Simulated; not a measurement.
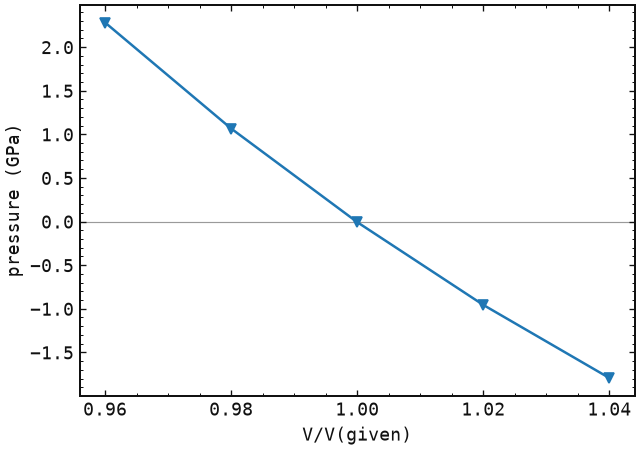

How it was computed, with an electronic-structure code: periodic Kohn-Sham DFT of a crystal at fixed atoms, scaled to the stated factor times the given cell; pressure positive in compression. Level: r2SCAN.

| setting | value |
| --- | --- |
| method | frozen-core PAW |
| relativity | scalar |
| k mesh | 9×9×9 |
| occupations | Fermi–Dirac |
| smearing width | 0.01 eV |
| wave cutoff | 500 eV |
| PAW set | soft_2 |

Cell as given: a = 3.921 Å, b = 3.921 Å, c = 3.921 Å, α = 60.00°, β = 60.00°, γ = 60.00°; 2 atoms.

**Figure.** Pressure against V/V(given) for AgCl, space group Fm-3m (No. 225).

V(given) is 21.32 Å³/atom.

The pressure falls from 2.281 GPa at V/V(given) 0.96 to −1.794 GPa at 1.04, and changes sign near 1.00. The volume at zero pressure from a fit of the pressures is 21.3 Å³/atom. The bulk modulus from that fit is 50.7 GPa.

Limits of the calculation: PAW files made with PBE.

Timing: 5 timed runs behind this (inputs of 2 atoms) took 5.5 to 15 s of wall time each (median 5.8 s), on one thread (processor not recorded). The program was a development build.
